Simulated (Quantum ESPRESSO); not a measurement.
# Li3ClO (Pm-3m) in Quantum ESPRESSO: notebook

One crystal, Li3ClO, is run at these levels: PBEsol; tasks: single point, equation of state.

Program: Quantum ESPRESSO 7.5. These are calculated values, not measurements. Logs are shortened: lines on timing, memory, paths and dates and some standing lists are left out, and cuts for length are marked.

### 1 The crystal as given

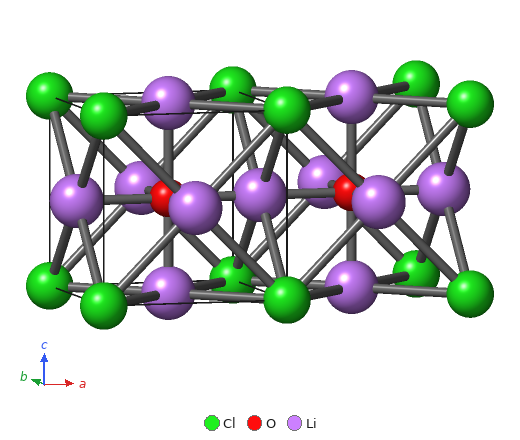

The structure, seen slightly off an axis (chlorine green, oxygen red, lithium purple).

The cell comes from a database or a generator and needn't be the stable form of this composition.

### 2 Single point, PBEsol, 11.22 Å³/atom

File pw.in:

```
&CONTROL
  calculation = 'scf'
  prefix = 'pwscf'
  outdir = './tmp'
  pseudo_dir = './pseudo'
  tstress = .true.
  disk_io = 'nowf'
/
&SYSTEM
  ibrav = 0
  nat = 5
  ntyp = 3
  ecutwfc = 45
  ecutrho = 360
  nbnd = 18
  occupations = 'smearing'
  smearing = 'fd'
  degauss = 0.00367493
/
&ELECTRONS
  conv_thr = 1d-09
  electron_maxstep = 120
  mixing_beta = 0.5
/
ATOMIC_SPECIES
Cl    35.4500 cl_pbesol_v1.4.uspp.F.UPF
O     15.9990 o_pbesol_v1.2.uspp.F.UPF
Li     6.9400 li_pbesol_v1.4.uspp.F.UPF
CELL_PARAMETERS angstrom
   3.8285526334    0.0000000000    0.0000000000
   0.0000000000    3.8285526334    0.0000000000
   0.0000000000    0.0000000000    3.8285526334
ATOMIC_POSITIONS crystal
Cl     0.0000000000    0.0000000000    0.0000000000
O      0.5000000000    0.5000000000    0.5000000000
Li     0.5000000000    0.5000000000    0.0000000000
Li     0.5000000000    0.0000000000    0.5000000000
Li     0.0000000000    0.5000000000    0.5000000000
K_POINTS automatic
7 7 7 0 0 0
```

Potentials or basis: GBRV 1.5 PBEsol.

The run is started by

```
OMP_NUM_THREADS=1 mpirun -n 2 pw.x -nk 2 -in pw.in > pw.out
```

pw.out:

```text
This program is part of the open-source Quantum ESPRESSO suite
     for quantum simulation of materials; please cite
[... 6 lines left out ...]
     using ibrav=0 with symmetry is DISCOURAGED, use correct ibrav instead

     K-points division:     npool     =       2
     Subspace diagonalization in iterative solution of the eigenvalue problem:
     a serial algorithm will be used

     G-vector sticks info
     --------------------
     sticks:   dense  smooth     PW     G-vecs:    dense   smooth      PW
     Sum        1489     749    221                43723    15515    2517

     Using Slab Decomposition

     bravais-lattice index     =            0
     lattice parameter (alat)  =       7.2349  a.u.
     unit-cell volume          =     378.7045 (a.u.)^3
     number of atoms/cell      =            5
     number of atomic types    =            3
     number of electrons       =        22.00
     number of Kohn-Sham states=           18
     kinetic-energy cutoff     =      45.0000  Ry
     charge density cutoff     =     360.0000  Ry
     scf convergence threshold =      1.0E-09
     mixing beta               =       0.5000
     number of iterations used =            8  plain     mixing
     Exchange-correlation= SLA  PW   PSX  PSC
                           (   1   4  10   8   0   0   0)

     celldm(1)=   7.234916  celldm(2)=   0.000000  celldm(3)=   0.000000
     celldm(4)=   0.000000  celldm(5)=   0.000000  celldm(6)=   0.000000

     crystal axes: (cart. coord. in units of alat)
               a(1) = (   1.000000   0.000000   0.000000 )
               a(2) = (   0.000000   1.000000   0.000000 )
               a(3) = (   0.000000   0.000000   1.000000 )

     reciprocal axes: (cart. coord. in units 2 pi/alat)
               b(1) = (  1.000000  0.000000  0.000000 )
               b(2) = (  0.000000  1.000000  0.000000 )
               b(3) = (  0.000000  0.000000  1.000000 )

     PseudoPot. # 1 for Cl read from file:
     cl_pbesol_v1.4.uspp.F.UPF
     Pseudo is Ultrasoft + core correction, Zval =  7.0
     Generated by new atomic code, or converted to UPF format
     Using radial grid of  909 points,  6 beta functions with:
                l(1) =   0
                l(2) =   0
                l(3) =   1
                l(4) =   1
                l(5) =   2
                l(6) =   2
     Q(r) pseudized with  8 coefficients,  rinner =    1.300   1.300   1.300
                                                       1.300   1.300

     PseudoPot. # 2 for O  read from file:
     o_pbesol_v1.2.uspp.F.UPF
     Pseudo is Ultrasoft + core correction, Zval =  6.0
     Generated by new atomic code, or converted to UPF format
     Using radial grid of  737 points,  5 beta functions with:
                l(1) =   0
                l(2) =   0
                l(3) =   1
                l(4) =   1
                l(5) =   2
     Q(r) pseudized with  8 coefficients,  rinner =    0.900   0.900   0.900
                                                       0.900   0.900

     PseudoPot. # 3 for Li read from file:
     li_pbesol_v1.4.uspp.F.UPF
     Pseudo is Ultrasoft, Zval =  3.0
     Generated by new atomic code, or converted to UPF format
     Using radial grid of  751 points,  5 beta functions with:
                l(1) =   0
                l(2) =   0
                l(3) =   0
                l(4) =   1
                l(5) =   1
     Q(r) pseudized with 10 coefficients,  rinner =    1.150   1.150   1.150

     atomic species   valence    mass     pseudopotential
     Cl                7.00    35.45000     Cl( 1.00)
     O                 6.00    15.99900     O ( 1.00)
     Li                3.00     6.94000     Li( 1.00)

     48 Sym. Ops., with inversion, found

   Cartesian axes

     site n.     atom                  positions (alat units)
         1        Cl     tau(   1) = (   0.0000000   0.0000000   0.0000000  )
         2        O      tau(   2) = (   0.5000000   0.5000000   0.5000000  )
         3        Li     tau(   3) = (   0.5000000   0.5000000   0.0000000  )
         4        Li     tau(   4) = (   0.5000000   0.0000000   0.5000000  )
         5        Li     tau(   5) = (   0.0000000   0.5000000   0.5000000  )

     number of k points=    20  Fermi-Dirac smearing, width (Ry)=  0.0037
                       cart. coord. in units 2pi/alat
        k(    1) = (   0.0000000   0.0000000   0.0000000), wk =   0.0058309
        k(    2) = (   0.0000000   0.0000000   0.1428571), wk =   0.0349854
        k(    3) = (   0.0000000   0.0000000   0.2857143), wk =   0.0349854
        k(    4) = (   0.0000000   0.0000000   0.4285714), wk =   0.0349854
        k(    5) = (   0.0000000   0.1428571   0.1428571), wk =   0.0699708
        k(    6) = (   0.0000000   0.1428571   0.2857143), wk =   0.1399417
[... 12 lines left out ...]
        k(   19) = (   0.2857143   0.4285714   0.4285714), wk =   0.1399417
        k(   20) = (   0.4285714   0.4285714   0.4285714), wk =   0.0466472

     Dense  grid:    43723 G-vectors     FFT dimensions: (  45,  45,  45)

     Smooth grid:    15515 G-vectors     FFT dimensions: (  32,  32,  32)

     Check: negative core charge=   -0.000001

     Initial potential from superposition of free atoms

     starting charge      20.6476, renormalised to      22.0000

     negative rho (up, down):  1.554E-02 0.000E+00
     Starting wfcs are   23 randomized atomic wfcs

     Self-consistent Calculation

     iteration #  1     ecut=    45.00 Ry     beta= 0.50
     Davidson diagonalization with overlap
     ethr =  1.00E-02,  avg # of iterations =  4.1

     negative rho (up, down):  1.444E-02 0.000E+00

     total energy              =    -108.95812166 Ry
     estimated scf accuracy    <       0.40091739 Ry

     iteration #  2     ecut=    45.00 Ry     beta= 0.50
     Davidson diagonalization with overlap
     ethr =  1.82E-03,  avg # of iterations =  2.2

     negative rho (up, down):  1.451E-02 0.000E+00

     total energy              =    -109.04127828 Ry
     estimated scf accuracy    <       0.19357714 Ry

     iteration #  3     ecut=    45.00 Ry     beta= 0.50
     Davidson diagonalization with overlap
     ethr =  8.80E-04,  avg # of iterations =  2.0

     negative rho (up, down):  1.446E-02 0.000E+00

     total energy              =    -109.07119388 Ry
     estimated scf accuracy    <       0.01329536 Ry

     iteration #  4     ecut=    45.00 Ry     beta= 0.50
     Davidson diagonalization with overlap
     ethr =  6.04E-05,  avg # of iterations =  4.8

     negative rho (up, down):  1.440E-02 0.000E+00

     total energy              =    -109.07245579 Ry
     estimated scf accuracy    <       0.00049649 Ry

     iteration #  5     ecut=    45.00 Ry     beta= 0.50
     Davidson diagonalization with overlap
     ethr =  2.26E-06,  avg # of iterations =  6.2

     negative rho (up, down):  1.432E-02 0.000E+00

     total energy              =    -109.07265285 Ry
     estimated scf accuracy    <       0.00003006 Ry
[... 10 lines left out ...]
     iteration #  7     ecut=    45.00 Ry     beta= 0.50
     Davidson diagonalization with overlap
     ethr =  1.05E-07,  avg # of iterations =  1.9

     negative rho (up, down):  1.433E-02 0.000E+00

     total energy              =    -109.07266463 Ry
     estimated scf accuracy    <       0.00000007 Ry

     iteration #  8     ecut=    45.00 Ry     beta= 0.50
     Davidson diagonalization with overlap
     ethr =  3.12E-10,  avg # of iterations =  7.0

     negative rho (up, down):  1.432E-02 0.000E+00

     total energy              =    -109.07266521 Ry
     estimated scf accuracy    <       0.00000010 Ry

     iteration #  9     ecut=    45.00 Ry     beta= 0.50
     Davidson diagonalization with overlap
     ethr =  3.12E-10,  avg # of iterations =  1.6

     negative rho (up, down):  1.432E-02 0.000E+00

     total energy              =    -109.07266521 Ry
     estimated scf accuracy    <       0.00000003 Ry

     iteration # 10     ecut=    45.00 Ry     beta= 0.50
     Davidson diagonalization with overlap
     ethr =  1.15E-10,  avg # of iterations =  2.0

     negative rho (up, down):  1.432E-02 0.000E+00

     End of self-consistent calculation

          k = 0.0000 0.0000 0.0000 (  1935 PWs)   bands (ev):

   -39.4087 -39.3208 -39.3208 -11.8493 -10.8663   0.1930   0.1930   0.1930
     2.7877   2.7877   2.7877   8.3386  10.2285  10.2285  15.4052  15.4052
    15.4052  16.5564

          k = 0.0000 0.0000 0.1429 (  1919 PWs)   bands (ev):

   -39.4047 -39.3244 -39.3207 -11.8059 -10.9186   0.1013   0.2898   0.2898
     2.6374   2.6974   2.6974   8.6792  10.1134  10.7109  13.9897  13.9897
    15.2890  15.4092

          k = 0.0000 0.0000 0.2857 (  1948 PWs)   bands (ev):

   -39.3940 -39.3344 -39.3205 -11.6860 -11.0578  -0.1263   0.5480   0.5480
     2.4106   2.4488   2.4488   9.3424   9.8769  11.9779  12.8921  12.8921
    14.9542  14.9543

          k = 0.0000 0.0000 0.4286 (  1936 PWs)   bands (ev):

   -39.3814 -39.3464 -39.3204 -11.5281 -11.2302  -0.3221   0.8321   0.8321
     2.1674   2.1674   2.3009   9.7052   9.8880  12.3628  12.3628  12.8633
    14.6005  14.6005

          k = 0.0000 0.1429 0.1429 (  1937 PWs)   bands (ev):

   -39.4009 -39.3260 -39.3226 -11.7666 -10.9628  -0.0222   0.3617   0.3813
     2.3271   2.6264   2.8770   8.9293  10.3150  10.8474  13.3265  13.5975
    14.1473  15.1552

          k = 0.0000 0.1429 0.2857 (  1928 PWs)   bands (ev):

   -39.3906 -39.3348 -39.3232 -11.6602 -11.0793  -0.2459   0.4088   0.6225
     2.1776   2.4266   2.8521   9.2702  10.3156  11.9646  12.4375  12.6414
    13.6744  15.0229

          k = 0.0000 0.1429 0.4286 (  1939 PWs)   bands (ev):

   -39.3783 -39.3463 -39.3231 -11.5301 -11.2168  -0.4360   0.4171   0.8802
     2.1972   2.3013   2.6663   9.4266  10.3853  11.7268  12.1337  13.2131
    13.3600  15.1200

          k = 0.0000 0.2857 0.2857 (  1931 PWs)   bands (ev):

   -39.3813 -39.3376 -39.3286 -11.5981 -11.1310  -0.4604   0.0050   0.8109
     2.3550   2.3901   3.1045   8.9243  11.2936  11.7636  12.0619  12.3151
    12.6145  15.5448
[... 43 lines left out ...]
          k = 0.1429 0.4286 0.4286 (  1933 PWs)   bands (ev):

   -39.3576 -39.3469 -39.3410 -11.5711 -11.1114  -0.7133  -0.6602   0.7175
     2.3600   3.1207   3.1666   8.9080  10.4609  11.2929  11.4599  13.4114
    13.6163  17.3906

          k = 0.2857 0.2857 0.2857 (  1920 PWs)   bands (ev):

   -39.3714 -39.3373 -39.3373 -11.5830 -11.1134  -0.2050  -0.2050  -0.0729
     2.6888   2.6888   2.8111  10.2974  11.1815  11.2145  11.2145  12.6427
    12.6427  16.9246

          k = 0.2857 0.2857 0.4286 (  1929 PWs)   bands (ev):

   -39.3622 -39.3459 -39.3372 -11.5821 -11.0943  -0.5813  -0.1663  -0.0282
     2.4205   2.8622   2.9924  10.1730  10.6933  11.2021  12.2835  12.3986
    12.9829  17.2907

          k = 0.2857 0.4286 0.4286 (  1925 PWs)   bands (ev):

   -39.3547 -39.3466 -39.3432 -11.6063 -11.0438  -0.5619  -0.5467   0.0312
     2.4590   2.8425   2.9246  10.3725  10.9138  11.4526  11.8696  12.8910
    13.1691  16.5837

          k = 0.4286 0.4286 0.4286 (  1902 PWs)   bands (ev):

   -39.3508 -39.3465 -39.3465 -11.6344 -10.9877  -0.4518  -0.4211  -0.4211
     2.5677   2.5677   2.7064  11.2554  11.8680  11.8680  12.3549  12.4988
    12.4988  15.3574

     the Fermi energy is     7.0532 ev

!    total energy              =    -109.07266521 Ry
     estimated scf accuracy    <          1.8E-10 Ry
     smearing contrib. (-TS)   =      -0.00000000 Ry
     internal energy E=F+TS    =    -109.07266521 Ry

     The total energy is F=E-TS. E is the sum of the following terms:
     one-electron contribution =     -36.94123662 Ry
     hartree contribution      =      23.85413768 Ry
     xc contribution           =     -26.82726386 Ry
     ewald contribution        =     -69.15830240 Ry

     convergence has been achieved in  10 iterations

     Computing stress (Cartesian axis) and pressure

     negative rho (up, down):  1.432E-02 0.000E+00
          total   stress  (Ry/bohr**3)                   (kbar)     P=        4.86
   0.00003306   0.00000000   0.00000000            4.86        0.00        0.00
   0.00000000   0.00003306   0.00000000            0.00        4.86        0.00
   0.00000000   0.00000000   0.00003306            0.00        0.00        4.86

=------------------------------------------------------------------------------=
   JOB DONE.
=------------------------------------------------------------------------------=
```

Run time: 12 s. Hardware: 2 MPI ranks of Intel Xeon Platinum 8488C (Sapphire Rapids), shared host; peak memory 0.34 GiB.

Results:

* Free energy: -1484.0092 eV
* Pressure: 0.5 GPa
* Band gap on the k mesh: 4.93 eV, direct

Caveat: an odd mesh through Γ misses points on the zone boundary, where band edges often lie.

### 3 Single point, PBEsol, 11.46 Å³/atom

Changes to pw.in since step 2:

```diff
@@ -29,5 +29,5 @@
 CELL_PARAMETERS angstrom
-   3.8285526334    0.0000000000    0.0000000000
-   0.0000000000    3.8285526334    0.0000000000
-   0.0000000000    0.0000000000    3.8285526334
+   3.8555151600    0.0000000000    0.0000000000
+   0.0000000000    3.8555151600    0.0000000000
+   0.0000000000    0.0000000000    3.8555151600
 ATOMIC_POSITIONS crystal
```

Potentials or basis: GBRV 1.5 PBEsol.

The run is started by

```
OMP_NUM_THREADS=1 mpirun -n 2 pw.x -nk 2 -in pw.in > pw.out
```

Wall time 9.4 s (2 MPI ranks of Intel Xeon Platinum 8488C (Sapphire Rapids), shared host); peak memory 0.34 GiB.

It converged, with:

```yaml
Free_energy: -1484.0087 eV
Pressure: -0.7 GPa
Band_gap_on_the_k_mesh: 4.89 eV, indirect (least direct gap 4.91 eV)
```

Caveat: an odd mesh through Γ misses points on the zone boundary, where band edges often lie.

### 4 Single point, PBEsol, 11.70 Å³/atom

Changes to pw.in since step 3:

```diff
@@ -29,5 +29,5 @@
 CELL_PARAMETERS angstrom
-   3.8555151600    0.0000000000    0.0000000000
-   0.0000000000    3.8555151600    0.0000000000
-   0.0000000000    0.0000000000    3.8555151600
+   3.8821057600    0.0000000000    0.0000000000
+   0.0000000000    3.8821057600    0.0000000000
+   0.0000000000    0.0000000000    3.8821057600
 ATOMIC_POSITIONS crystal
```

The run is started by

```
OMP_NUM_THREADS=1 mpirun -n 2 pw.x -nk 2 -in pw.in > pw.out
```

Wall time 15 s (2 MPI ranks of Intel Xeon Platinum 8488C (Sapphire Rapids), shared host); peak memory 0.34 GiB.

The run converged. Its results:

```yaml
Free_energy: -1484.0000 eV
Pressure: -1.7 GPa
Band_gap_on_the_k_mesh: 4.76 eV, indirect (least direct gap 4.89 eV)
```

Caveat: an odd mesh through Γ misses points on the zone boundary, where band edges often lie.

### 5 Single point, PBEsol, 11.94 Å³/atom

Changes to pw.in since step 4:

```diff
@@ -29,5 +29,5 @@
 CELL_PARAMETERS angstrom
-   3.8821057600    0.0000000000    0.0000000000
-   0.0000000000    3.8821057600    0.0000000000
-   0.0000000000    0.0000000000    3.8821057600
+   3.9083370000    0.0000000000    0.0000000000
+   0.0000000000    3.9083370000    0.0000000000
+   0.0000000000    0.0000000000    3.9083370000
 ATOMIC_POSITIONS crystal
```

The run is started by

```
OMP_NUM_THREADS=1 mpirun -n 2 pw.x -nk 2 -in pw.in > pw.out
```

Run time: 10 s. Hardware: 2 MPI ranks of Intel Xeon Platinum 8488C (Sapphire Rapids), shared host; peak memory 0.32 GiB.

Results (log left out):

* Free energy: -1483.9838 eV
* Pressure: -2.7 GPa
* Band gap on the k mesh: 4.64 eV, indirect (least direct gap 4.87 eV)

Caveat: an odd mesh through Γ misses points on the zone boundary, where band edges often lie.

### 6 Single point, PBEsol, 12.18 Å³/atom

Changes to pw.in since step 5:

```diff
@@ -29,5 +29,5 @@
 CELL_PARAMETERS angstrom
-   3.9083370000    0.0000000000    0.0000000000
-   0.0000000000    3.9083370000    0.0000000000
-   0.0000000000    0.0000000000    3.9083370000
+   3.9342207808    0.0000000000    0.0000000000
+   0.0000000000    3.9342207808    0.0000000000
+   0.0000000000    0.0000000000    3.9342207808
 ATOMIC_POSITIONS crystal
```

Potentials or basis: GBRV 1.5 PBEsol.

The run is started by

```
OMP_NUM_THREADS=1 mpirun -n 2 pw.x -nk 2 -in pw.in > pw.out
```

It took 10 s on 2 MPI ranks of Intel Xeon Platinum 8488C (Sapphire Rapids), shared host; peak memory 0.32 GiB.

The run converged. Its results:

```yaml
Free_energy: -1483.9608 eV
Pressure: -3.5 GPa
Band_gap_on_the_k_mesh: 4.52 eV, indirect (least direct gap 4.85 eV)
```

Caveat: an odd mesh through Γ misses points on the zone boundary, where band edges often lie.

### 7 Single point, PBEsol, 12.42 Å³/atom

Changes to pw.in since step 6:

```diff
@@ -29,5 +29,5 @@
 CELL_PARAMETERS angstrom
-   3.9342207808    0.0000000000    0.0000000000
-   0.0000000000    3.9342207808    0.0000000000
-   0.0000000000    0.0000000000    3.9342207808
+   3.9597683848    0.0000000000    0.0000000000
+   0.0000000000    3.9597683848    0.0000000000
+   0.0000000000    0.0000000000    3.9597683848
 ATOMIC_POSITIONS crystal
```

The run is started by

```
OMP_NUM_THREADS=1 mpirun -n 2 pw.x -nk 2 -in pw.in > pw.out
```

Wall time 14 s (2 MPI ranks of Intel Xeon Platinum 8488C (Sapphire Rapids), shared host); peak memory 0.32 GiB.

The run converged. Its results:

* Free energy: -1483.9319 eV
* Pressure: -4.3 GPa
* Band gap on the k mesh: 4.41 eV, indirect (least direct gap 4.83 eV)

Caveat: an odd mesh through Γ misses points on the zone boundary, where band edges often lie.

### 8 Single point, PBEsol, 12.66 Å³/atom

Changes to pw.in since step 7:

```diff
@@ -29,5 +29,5 @@
 CELL_PARAMETERS angstrom
-   3.9597683848    0.0000000000    0.0000000000
-   0.0000000000    3.9597683848    0.0000000000
-   0.0000000000    0.0000000000    3.9597683848
+   3.9849905195    0.0000000000    0.0000000000
+   0.0000000000    3.9849905195    0.0000000000
+   0.0000000000    0.0000000000    3.9849905195
 ATOMIC_POSITIONS crystal
```

The run is started by

```
OMP_NUM_THREADS=1 mpirun -n 2 pw.x -nk 2 -in pw.in > pw.out
```

Run time: 12 s. Hardware: 2 MPI ranks of Intel Xeon Platinum 8488C (Sapphire Rapids), shared host; peak memory 0.34 GiB.

The run converged. Its results:

```
Free energy            : -1483.8975 eV
Pressure               : -5.0 GPa
Band gap on the k mesh : 4.30 eV, indirect (least direct gap 4.74 eV)
```

Caveat: an odd mesh through Γ misses points on the zone boundary, where band edges often lie.

### 9 Equation of state, PBEsol

Potentials or basis: GBRV 1.5 PBEsol.

This step only gathers the single runs of the series.

Results:

* Equilibrium volume: 11.33 Å³/atom
* Bulk modulus: 56 GPa
* Pressure derivative of the bulk modulus: 4.1

Energy against volume, from the lowest point:
```
volume (Å³/atom)  energy (meV/atom)
          11.224               0.00
          11.462               0.10
          11.701               1.85
          11.940               5.09
          12.179               9.67
          12.418              15.47
          12.656              22.34
```

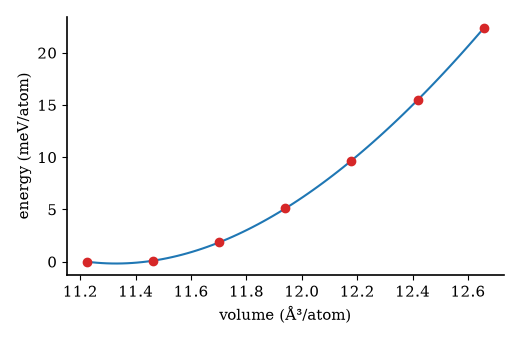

The points and the Birch-Murnaghan fit.

### 10 The reference run

An earlier run on the cell as given: functional PBE; potentials or basis SSSP 1.3 efficiency PBE; cutoff 748 eV; density cutoff 5987 eV; k mesh 7 × 7 × 7; occupations fermi-dirac, width 0.05 eV; no spin polarisation.

* Pressure: -0.9 GPa
* Band gap on the k mesh: 4.76 eV, indirect (least direct gap 5.00 eV)
